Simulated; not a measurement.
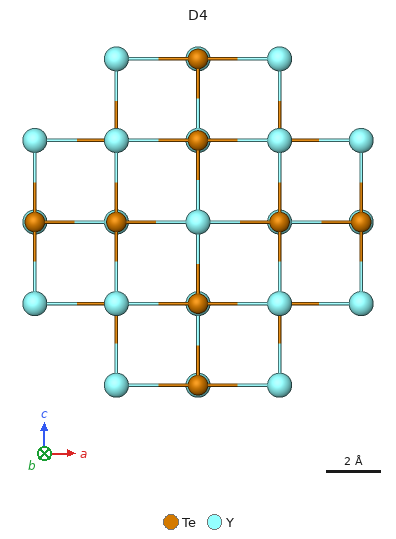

Crystalline YTe (set up in Fm-3m), relaxed (cell and atoms) with several dispersion corrections. The picture shows the result with D4. The picture is a ball-and-stick view of the conventional cell (4 times the calculation's cell), seen along the b axis. Lengths and directions refer to the drawn axes.

Computed with an electronic-structure code: PBEsol, built-in PAW. (plane-wave cutoff 420 eV; k-point mesh 8 × 8 × 8; occupations fermi-dirac; smearing width 0.05 eV; no spin polarisation; cell and atoms relaxed; force threshold 0.01 eV/Å)

```csv
dispersion correction,volume (Å³/atom),a (Å)
D4,27.592,6.044
none,28.094,6.080
D3(BJ)-ATM,27.137,6.010
D3(BJ),?,?
```

Question: Fill in the missing row.

Answer: With D3(BJ) the volume is the smallest of the series, below D3(BJ)-ATM (27.137). The calculation gives 27.021 Å³/atom (a = 6.002 Å). In order of volume: D3(BJ) < D3(BJ)-ATM < D4 < none; the spread is 4.0 %.

Run times: 4 timed runs behind this (inputs of 2 atoms) took 4.5 to 9.8 s of wall time each, on 2 threads of Arm Neoverse N1. For example: PBEsol cell relaxation, 4.5 s; PBEsol+D3(BJ) cell relaxation, 9 s. This isn't a like-for-like benchmark. The hosts were shared, and the program was a development build.
